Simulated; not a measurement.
**Run report: GeSi7, single-point calculation**

GeSi7 (P-43m, 8 atoms in the cell), computed with DFT HSE06, scalar-relativistic, plane waves, PAW (unnamed code).

The structure derives from a Materials Project entry. The run did not end well. Figures and captions count atoms from 1; the log counts them from 0 in places.

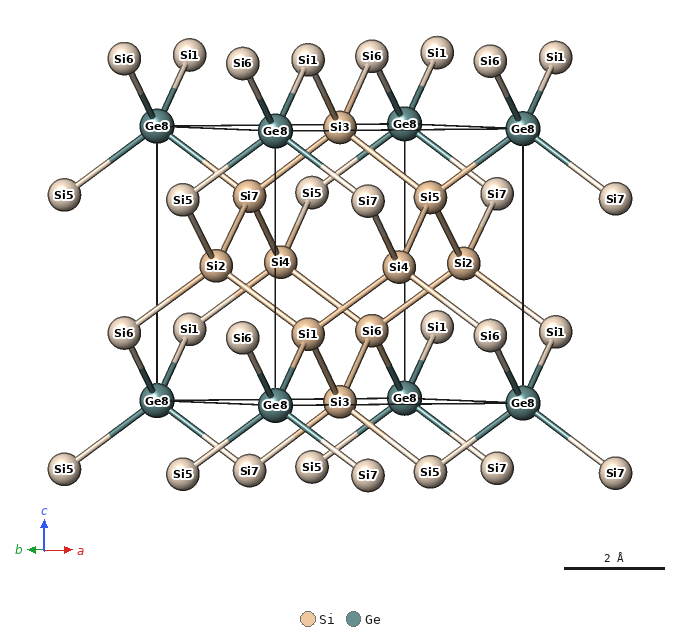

The structure as given in the input (ball-and-stick view of the cell of the calculation, seen at an oblique angle; neighbours outside the cell are drawn fainter; atoms are numbered from 1 in the order of the input). Near neighbours in the crystal (not all of them lie inside the picture): Si has 1 Ge at 2.41 Å and 3 Si at 2.37 Å; Si has 4 Si at 2.37 Å; Ge has 4 Si at 2.41 Å.

## Input
```yaml
crystal:
  lattice:
    - [5.5007066961, 0.0, 0.0]
    - [0.0, 5.5007066961, 0.0]
    - [0.0, 0.0, 5.5007066961]
  atoms:
    - { symbol: Si, position: [0.2528964932, 0.2528964932, 0.2528964932] }
    - { symbol: Si, position: [0.0, 0.5, 0.5] }
    - { symbol: Si, position: [0.5, 0.5, 0.0] }
    - { symbol: Si, position: [0.5, 0.0, 0.5] }
    - { symbol: Si, position: [0.7471035068, 0.2528964932, 0.7471035068] }
    - { symbol: Si, position: [0.7471035068, 0.7471035068, 0.2528964932] }
    - { symbol: Si, position: [0.2528964932, 0.7471035068, 0.7471035068] }
    - { symbol: Ge, position: [0.0, 0.0, 0.0] }
basis:
  ecutwfc: 420
kpoints:
  mp_grid: { grid: [4, 4, 4] }
  band_path:
    path:
      - [[0.0, 0.0, 0.0], [0.0, 0.5, 0.0], [0.5, 0.5, 0.0], [0.0, 0.0, 0.0], [0.5, 0.5, 0.5], [0.0, 0.5, 0.0]]
      - [[0.5, 0.5, 0.5], [0.5, 0.5, 0.0]]
    npoints: 4
hamiltonian:
  xc: hse06
scf:
  occupations: { method: gaussian, width: 0.02 }
output:
  forces: true
  stress: true
  eigenvalues: true
  populations: true
  dos: { projected: true, de: 0.02 }
  bader: false
  write_density: true
  write_potential: true
  elf: true
  volumetric_format: npy
```

Launch command:
```bash
dft run input.yaml --threads 2 --pin off --max-ram 5120MiB --backend cpu --events-out ev --progress --plain --runs-dir out
```

## Output
```
Warning: output.stress: scf.convergence.dr2_threshold = 1e-7 eV (the SCF's general default) is looser than the 8e-10 eV advised for a printed stress (1e-10 eV for each atom of the cell: 8). What an SCF threshold leaves in a stress goes as its square root, and in the free energy as the threshold itself, and one threshold admits the most on a small cell: of the crystals measured, under no hybrid functional and no lock of the moments, on runs that ended without the residual-converged pass, on stresses that held no estimate of that error, the worst erred by over 100 MPa in a component at 1e-7 eV an atom and by under 5 at 1e-10. Set scf.convergence.dr2_threshold to 8e-10 eV or tighter. The threshold is an SCF's pass mark: one that does not reach it within its budget of iterations ends unconverged, or closes short of it on a stop that the run arms, and scf.convergence.dr2_threshold's page says what that costs each kind of run
Warning: output.stress: scf.exx.energy_threshold = 1e-6 eV is looser than the 8e-8 eV advised for a stress under a hybrid functional (1e-8 eV for each atom of the cell: 8). Every SCF of the exchange loop can meet its threshold on dr2 while the loop round them stops early: no threshold on dr2 bounds what that leaves in the stress. Set scf.exx.energy_threshold to 8e-8 eV or tighter. The threshold is the loop's pass mark: a loop that does not reach it within its budget of cycles ends unconverged, and scf.exx.energy_threshold's page has the law
Engine: dft, x86_64-unknown-linux-gnu
Pseudopotentials: kind: paw
Pseudopotential: Si, paw, valence charge 4, recommended cutoff 420 eV (normal), Si.paw
Pseudopotential: Ge, paw, valence charge 14, recommended cutoff 420 eV (normal), Ge.paw
Functional definition: HSE06
  parameter a = 0.25
  parameter omega = 0.11/bohr
  exchange = pbe_x - a*pbe_x_sr(omega) + a*exact_x_sr(omega)
  correlation = pbe_c
Crystal: 8 atoms, lattice volume = 166.439 Å³
Basis set: ecut = 420 eV, 3239 PW (Γ), exchange–correlation on 80×80×80 points (8 copies of the dense FFT grid, shifted against one another)
Bands: 29, of which v1, the nominal top of the filled ones, is band 21 counted from 1 (20 counted from 0)
Symmetry: 24 space group operations
Space group: P-43m (ITA 215), of the structure as read, at distance tolerance 5.5e-5 Å
k-points: 10 of 64 (time reversal used)
Non-local potential: Si, projectors of the file, l = 0: 2, l = 1: 2, l = 2: 2
Non-local potential: Ge, projectors of the file, l = 0: 2, l = 1: 2, l = 2: 3, l = 3: 1
PAW form: soft (Blöchl's): semilocal exchange-correlation on the pseudo side does not see the compensation charge
PAW frozen core: Si, regenerated for the run's functional, and the local potential with it (the file was generated under x = pbe(κ = 0.804, μ = 0.2195149727645171), c = pbe(β = 0.06672455060314922))
PAW frozen core: Ge, regenerated for the run's functional, and the local potential with it (the file was generated under x = pbe(κ = 0.804, μ = 0.2195149727645171), c = pbe(β = 0.06672455060314922))
PAW one-centre angular grid: Si, 110 points (default); XC on 64 Gauss nodes
PAW one-centre angular grid: Ge, 590 points (default); XC on 64 Gauss nodes
Initial density: superposition of atomic densities (neutral atoms: chi_scale 0, normalization atom), corrected by the library's trained network
Initial wavefunctions: pseudopotential atomic-orbital guess
Functional: x = pbe(κ = 0.804, μ = 0.2195149727645171), c = pbe(β = 0.06672455060314922), warm-up for x = pbe(κ = 0.804, μ = 0.2195149727645171) + 0.25 (exact − pbe) at short range (hse, ω = 0.20786987370883472 Å⁻¹), c = pbe(β = 0.06672455060314922); HSE06 as pw.x's `hse` composes it (authors' and Libxc's form: `xc: wpbeh`)
SCF iter   1: F=—  HF=-8745.549799 eV  |F-HF|=—  |Δ(HF+E_count)|=         —  Δρ=1.26e-3  dr2=2.52e-3  ethr=1.77e-3  ⟨swp⟩=10.2  Hψ=1551  notcnv=0
preconditioner: auto → none  [insulator: Δε(μ)=0.411 eV  Ē_g=7.886 eV  σ=0.020 eV  W_gap=1.00  n_scr=26 (ndim 8)  ℏωp=16.3 eV  f_vac=0.000  D(μ)=0.00/eV (n_scr^D=0)]
SCF iter   2: F=—  HF=-8745.551377 eV  |F-HF|=—  |Δ(HF+E_count)|=   1.58e-3  Δρ=4.66e-4  dr2=2.74e-4  ethr=5.99e-6  ⟨swp⟩=6.2  Hψ=1006  notcnv=0  defer=7
SCF iter   3: F=—  HF=-8745.551552 eV  |F-HF|=—  |Δ(HF+E_count)|=   1.74e-4  Δρ=1.71e-4  dr2=8.92e-5  ethr=6.53e-7  ⟨swp⟩=3.4  Hψ=630  notcnv=0  defer=5
iter 4 solved again at ethr=9.14e-9 eV; its pass at ethr=2.12e-7 eV (dr2=3.84e-6 eV) is discarded
SCF iter   4: F=-8745.551558 eV  HF=-8745.551554 eV  |F-HF|=4.11e-6  |Δ(HF+E_count)|=   1.68e-6  Δρ=6.26e-5  dr2=4.12e-6  ethr=9.14e-9  ⟨swp⟩=3.7  Hψ=1230  notcnv=0  defer=4
SCF 1 stopped early in 4 iterations: F = -8745.551558 eV  dr2 = 4.12e-6
  greatest PAW one-centre occupation: 0.998 electrons in one spin orbital (limit 2), on the Ge atom at site 7 (counted from 0), in its partial waves of l = 2
Initial density: handed on by an earlier stage of this run
Initial wavefunctions: those handed on with the density
Functional: x = pbe(κ = 0.804, μ = 0.2195149727645171) + 0.25 (exact − pbe) at short range (hse, ω = 0.20786987370883472 Å⁻¹), c = pbe(β = 0.06672455060314922); HSE06 as pw.x's `hse` composes it (authors' and Libxc's form: `xc: wpbeh`)
Exchange kernel: α = 0.2500, screened, ω = 0.2079 Å⁻¹, Wigner–Seitz truncation, v(0) = 1046.4145 eV·Å³, q-mesh 4×4×4, nearest image of the exchange supercell L = 22.00 Å, pair-density grid 24×24×24, without the augmentation charges, whose exchange is taken in its separable form by FFT convolution over the k-point mesh (sized by the pseudopotential files, 40×40×40 at the most), smooth part of the exact exchange by density-matrix convolution
Frozen-core exchange: fock
SCF iter   1: F=—  HF=-8749.832952 eV  |F-HF|=—  |Δ(HF+E_count)|=         —  Δρ=5.23e-3  dr2=2.29e-2  ethr=9.80e-8  ⟨swp⟩=10.9  Hψ=1844  notcnv=0
preconditioner: auto → none  [insulator: Δε(μ)=0.918 eV  Ē_g=9.097 eV  σ=0.020 eV  W_gap=1.00  n_scr=26 (ndim 8)  ℏωp=16.3 eV  f_vac=0.000  D(μ)=0.00/eV (n_scr^D=0)]
SCF iter   2: F=—  HF=-8749.819266 eV  |F-HF|=—  |Δ(HF+E_count)|=   1.37e-2  Δρ=1.78e-3  dr2=5.55e-3  ethr=9.80e-8  ⟨swp⟩=5.0  Hψ=1133  notcnv=0
SCF iter   3: F=—  HF=-8749.818123 eV  |F-HF|=—  |Δ(HF+E_count)|=   1.14e-3  Δρ=8.45e-4  dr2=2.13e-3  ethr=9.80e-8  ⟨swp⟩=5.0  Hψ=1016  notcnv=0
SCF iter   4: F=—  HF=-8749.833632 eV  |F-HF|=—  |Δ(HF+E_count)|=   1.55e-2  Δρ=7.43e-4  dr2=5.47e-4  ethr=9.80e-8  ⟨swp⟩=5.1  Hψ=1152  notcnv=0
SCF iter   5: F=—  HF=-8749.833427 eV  |F-HF|=—  |Δ(HF+E_count)|=   2.05e-4  Δρ=7.44e-5  dr2=6.10e-5  ethr=9.80e-8  ⟨swp⟩=4.0  Hψ=789  notcnv=0
SCF iter   6: F=—  HF=-8749.833859 eV  |F-HF|=—  |Δ(HF+E_count)|=   4.31e-4  Δρ=1.21e-4  dr2=2.61e-5  ethr=2.09e-8  ⟨swp⟩=4.9  Hψ=942  notcnv=0
SCF iter   7: F=-8749.833850 eV  HF=-8749.833850 eV  |F-HF|=1.44e-7  |Δ(HF+E_count)|=   8.77e-6  Δρ=5.78e-6  dr2=1.31e-6  ethr=2.09e-8  ⟨swp⟩=3.0  Hψ=663  notcnv=0
SCF 2 stopped early in 7 iterations: F = -8749.833850 eV  dr2 = 1.31e-6
  Residual-converged pass: ⟨swp⟩=4.2  Hψ=812  notcnv=0  max |occ|·‖R‖ = 6.6e-6 eV (tolerance 6.7e-6 eV)  dr2=1.31e-6  dr2_onsite=1.62e-8  max |Δocc| = 3.5e-261
hybrid outer 1: dexx = +1.888e-2 eV, tail = 3.16e-5 eV
Exchange kernel: α = 0.2500, screened, ω = 0.2079 Å⁻¹, Wigner–Seitz truncation, v(0) = 1046.4145 eV·Å³, q-mesh 4×4×4, nearest image of the exchange supercell L = 22.00 Å, pair-density grid 24×24×24, without the augmentation charges, whose exchange is taken in its separable form by FFT convolution over the k-point mesh (sized by the pseudopotential files, 40×40×40 at the most), smooth part of the exact exchange by density-matrix convolution
Frozen-core exchange: fock
SCF iter   1: F=—  HF=-8749.833949 eV  |F-HF|=—  |Δ(HF+E_count)|=         —  Δρ=3.52e-5  dr2=9.40e-7  ethr=3.76e-7  ⟨swp⟩=5.7  Hψ=737  notcnv=0
preconditioner: auto → none  [insulator: Δε(μ)=0.972 eV  Ē_g=9.113 eV  σ=0.020 eV  W_gap=1.00  n_scr=26 (ndim 8)  ℏωp=16.3 eV  f_vac=0.000  D(μ)=0.00/eV (n_scr^D=0)]
SCF iter   2: F=—  HF=-8749.833949 eV  |F-HF|=—  |Δ(HF+E_count)|=   2.19e-7  Δρ=5.62e-6  dr2=1.18e-7  ethr=2.02e-9  ⟨swp⟩=4.0  Hψ=769  notcnv=0
SCF iter   3: F=—  HF=-8749.833950 eV  |F-HF|=—  |Δ(HF+E_count)|=   5.35e-7  Δρ=5.85e-6  dr2=4.59e-8  ethr=8.29e-11  ⟨swp⟩=4.8  Hψ=996  notcnv=0
SCF iter   4: F=—  HF=-8749.833950 eV  |F-HF|=—  |Δ(HF+E_count)|=   1.09e-8  Δρ=1.36e-6  dr2=5.28e-9  ethr=8.29e-11  ⟨swp⟩=2.4  Hψ=508  notcnv=0
SCF iter   5: F=-8749.833950 eV  HF=-8749.833950 eV  |F-HF|=1.42e-9  |Δ(HF+E_count)|=   2.02e-8  Δρ=7.35e-7  dr2=6.68e-10  ethr=7.25e-12  ⟨swp⟩=4.7  Hψ=840  notcnv=0  defer=2
SCF 3 converged in 5 iterations: F = -8749.833950 eV  dr2 = 6.68e-10
  Residual-converged pass: ⟨swp⟩=3.0  Hψ=579  notcnv=0  max |occ|·‖R‖ = 8.2e-7 eV (tolerance 8.9e-7 eV)  dr2=6.69e-10  dr2_onsite=1.29e-9  max |Δocc| = 9.5e-265
```

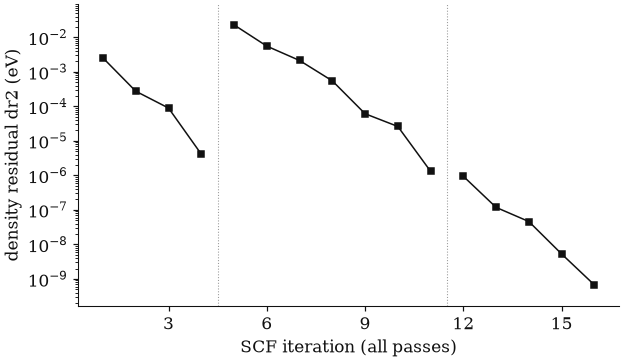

Convergence of the self-consistent field: density residual dr2 against the SCF iteration. The run starts with a semilocal functional; after that each stretch between dotted lines is one SCF of the hybrid functional between two exact rebuilds of the exchange operator by the outer loop. Early passes are stopped at a loose threshold. The passes take 4, 7 and 5 iterations.

```
hybrid outer 2: dexx = +7.603e-7 eV, tail = 1.39e-8 eV, Δε = 2.03e-3 eV (about 6.21e-5 eV left of the loop's levels), ΔF = 5.59e-4 eV/Å (tail 1.99e-4)
NSCF: frozen V_eff on 26 k-points
```

## What the run reported

- outcome: stopped at the time limit
- space group (tolerance 0.01 Å): P-43m (215)
- hardware: 2 threads of Intel Xeon @ 2.50GHz (Skylake/Cascade Lake), 189 GiB of memory available, shared host
- wall time: 41 min (CPU time 41 min)
- peak memory: 2.3 GiB

## Diagnosis

The run was cut off by its time limit, so the output is incomplete. The program warns: the exchange loop's threshold is looser than advised for the stress; the SCF threshold is looser than advised for the printed stress.
